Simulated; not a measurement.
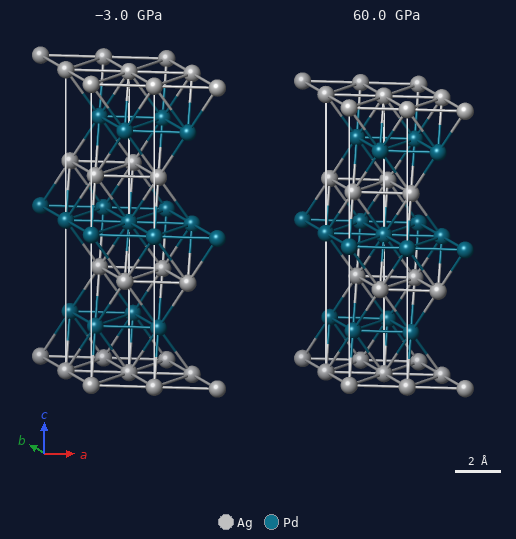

Crystalline AgPd (set up in R-3m), relaxed (cell and atoms) at several target pressures. The picture shows the first and the last member. Style: ball-and-stick. Shown: the conventional cell (3 times the calculation's cell), repeated 2 × 2 × 1 with one cell outlined, slightly off an axis. Lengths and directions refer to the drawn axes.

Computed with an electronic-structure code: DFT r2SCAN, scalar-relativistic, plane waves, PAW. Settings: plane-wave cutoff 500 eV; k-point mesh 18 × 18 × 18; occupations gaussian; smearing width 0.1 eV; no spin polarisation; cell and atoms relaxed; force threshold 0.008 eV/Å.

```tsv
pressure (GPa)	volume (Å³/atom)	a (Å)	c (Å)
−3.0	16.322	2.847	13.949
0.0	15.954	2.825	13.852
3.0	15.641	2.806	13.761
8.0	?	?	?
15.0	14.672	2.746	13.479
30.0	13.835	2.693	13.221
60.0	12.722	2.618	12.858
```

**Estimate the missing row from the others, and compare with the calculation.**

Murnaghan's form V = V₀(1 + B′P/B₀)^(−1/B′), with V₀ = 15.954 Å³ from the row at zero pressure, fits the other rows with B₀ = 144 GPa and B′ = 4.94 (largest miss 0.013 Å³). At 8.0 GPa it gives 15.954 × (1 + 4.94 × 8.0/144)^(−1/4.94) = 15.190 Å³ per atom. The calculation gives 15.189 Å³/atom (a = 2.779 Å, c = 13.630 Å). The estimate is 0.001 Å³/atom too high. From the first member to the last: Pd–Pd 2.847 → 2.618 Å, Ag–Ag 2.847 → 2.618 Å, Ag–Pd 2.847 → 2.622 Å.

The whole series:

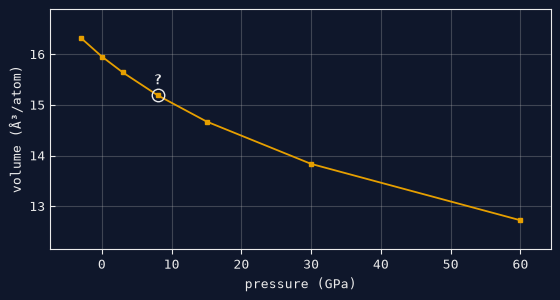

Timing: 7 of the runs behind this (inputs of 2 atoms) took 68 to 91 s of wall time each (median 81 s), on one thread (processor not recorded). For example: r2SCAN cell relaxation, 82 s. The program was a development build.
